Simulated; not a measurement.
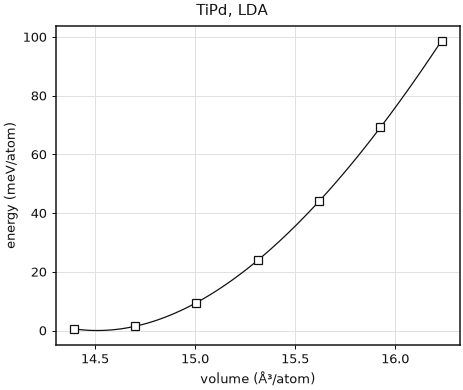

Plotted: energy against volume for TiPd, space group P4/mmm (No. 123).

Starting cell:
```
CELL_PARAMETERS angstrom
2.81471 0.00000 0.00000
0.00000 2.81471 0.00000
0.00000 0.00000 3.86576
ATOMIC_POSITIONS crystal
Pd 0.50000 0.50000 0.50000
Ti 0.00000 0.00000 0.00000
```

How it was computed, with an electronic-structure code: plane-wave DFT, no spin polarisation; energies at scaled volumes of the given cell, shape and fractions fixed, counted from the fit's minimum, third-order Birch-Murnaghan fit. Level: LDA.

k mesh 9×9×7; occupations Fermi–Dirac; smearing width 0.05 eV; potentials built-in PAW; wave cutoff 420 eV; density cutoff 1680 eV.

This calculation gives: equilibrium volume 14.51 Å³/atom and bulk modulus 191 GPa.

Now the level changes from LDA to r2SCAN. The second calculation uses wave cutoff 500.0 eV. What happens?

The equilibrium volume rises from 14.51 to 15.30 Å³/atom (+5.4 %) and the bulk modulus falls from 191 to 169 GPa (−12 %).

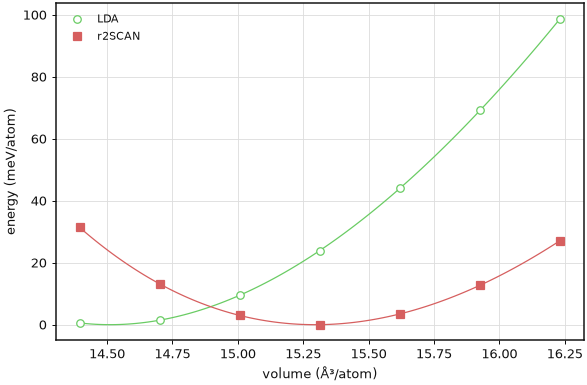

The two results together.

For both, limits of the calculation: the atomic fractions, and in a volume scan the shape, are frozen while scaling, which makes layered, chain and framework solids too stiff.

V0 and the bulk modulus come from third-order Birch–Murnaghan fits.

Time and hardware: 16 timed runs behind this (inputs of 2 atoms) took 1.3 to 15 s of wall time each (median 1.7 s), on 1 to 2 threads of Intel Xeon 6975P-C (Granite Rapids) or Intel Xeon at 2.3 GHz. For example: r2SCAN single point (7 runs), 1.3 to 1.6 s each on 2 threads; LDA equation of state, 15 s on one thread. This isn't a like-for-like benchmark. The hosts were shared, so the times are rough. The program was a development build.
